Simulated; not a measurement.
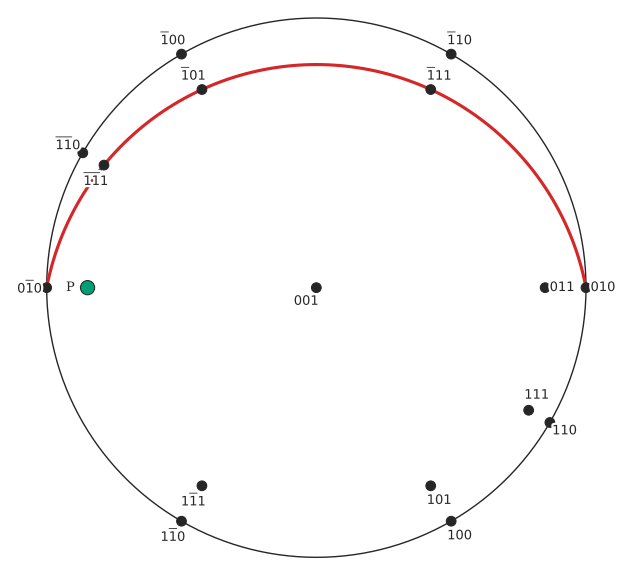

Stereographic projection of plane normals (upper hemisphere) centred on (0 0 1). Crystal: TlSbTe₂, the end point of a relaxation with DFT, PBE-D4, plane waves, PAW. All values are computed from the atomic coordinates in the standard setting (tolerance 0.002 Å).

a = 4.423 Å, b = 4.423 Å, c = 23.195 Å, α = 90.00°, β = 90.00°, γ = 120.00°.

Index the pole marked P.

Answer. P is (0 −1 1), in four indices (0 −1 1 1), 80.6° from the centre.

Which zone does the coloured great circle trace?

Answer. The zone [1 0 1]: its poles satisfy h + l = 0.

What is the angle between the normals of (1 0 0) and (1 1 0), and what are their d_hkl = 1/|g|?

Answer. 30.0°; d = 3.830 Å and 2.211 Å.

The PBE-D4 relaxation behind this (4 atoms in its input) needed 12 s of wall time on 2 threads of AMD EPYC 7R13 (Zen 3), with a peak memory of 0.63 GiB. The host was shared, so the time is rough. The program was a development build.
